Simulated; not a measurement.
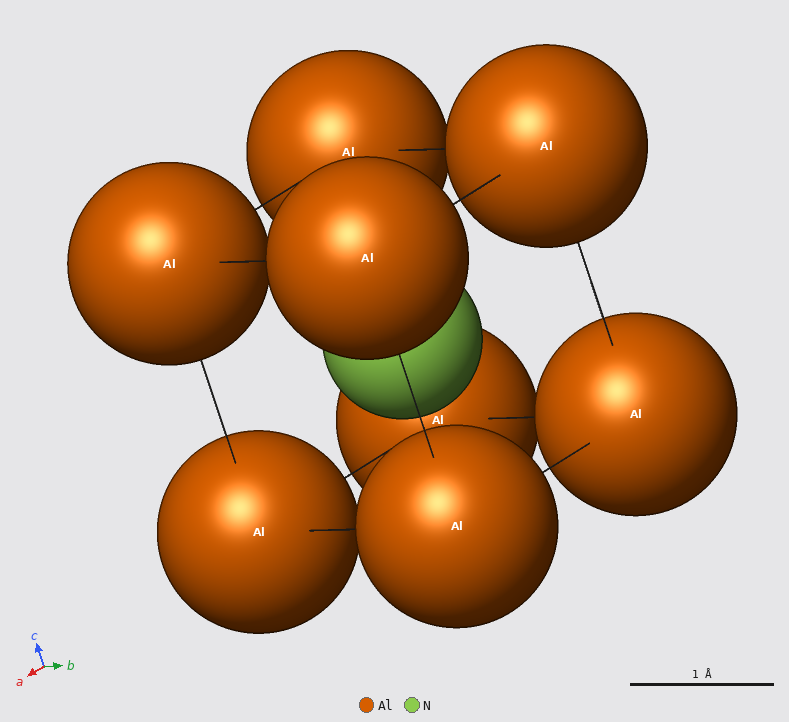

Drawn in the spheres-only manner and seen slightly off an axis. One simulation cell is framed, with atoms on its boundary repeated.

```yaml
crystal:
  lattice:
    - [0.00000, 1.95475, 1.95475]
    - [1.95475, 0.00000, 1.95475]
    - [1.95475, 1.95475, 0.00000]
  atoms:
    - { symbol: Al, position: [0.00000, 0.00000, 0.00000] }
    - { symbol: N, position: [0.50000, 0.50000, 0.50000] }
```

The calculation used an electronic-structure code, DFT, PAW plane waves, r2SCAN, with a 500 eV plane-wave basis, Brillouin-zone sampling on an 11×11×11 mesh, Fermi-Dirac smearing of 0.046 eV, no spin polarisation. The pressure of the cell is 32 GPa.

### What charge does Bader's analysis assign to each element?

Al +2.55 e; N -2.55 e.

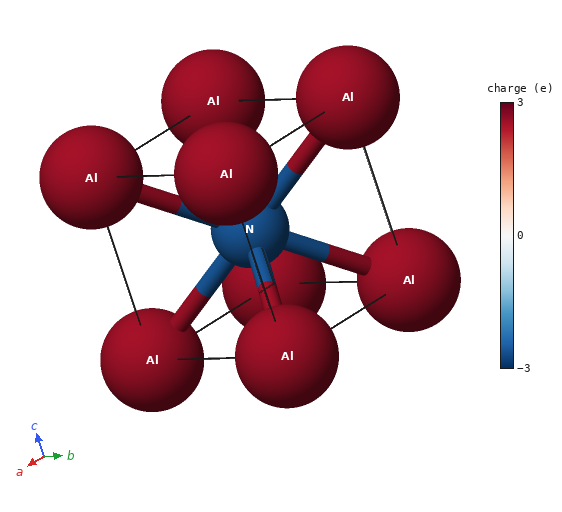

The atoms coloured by those charges.

The structure is an entry, possibly a prediction, of the Crystallography Open Database, scaled to 97.8 % of the listed volume; no relaxation was done. It was run through an electronic-structure code as a DFT input.

At this level of theory the cell isn't at rest (compressed, at 32 GPa), so its distances can differ from those at equilibrium, the more so the softer the solid.

The run behind this (2 atoms in its input) took 24 s of wall time on one thread (processor not recorded). The program was a development build.
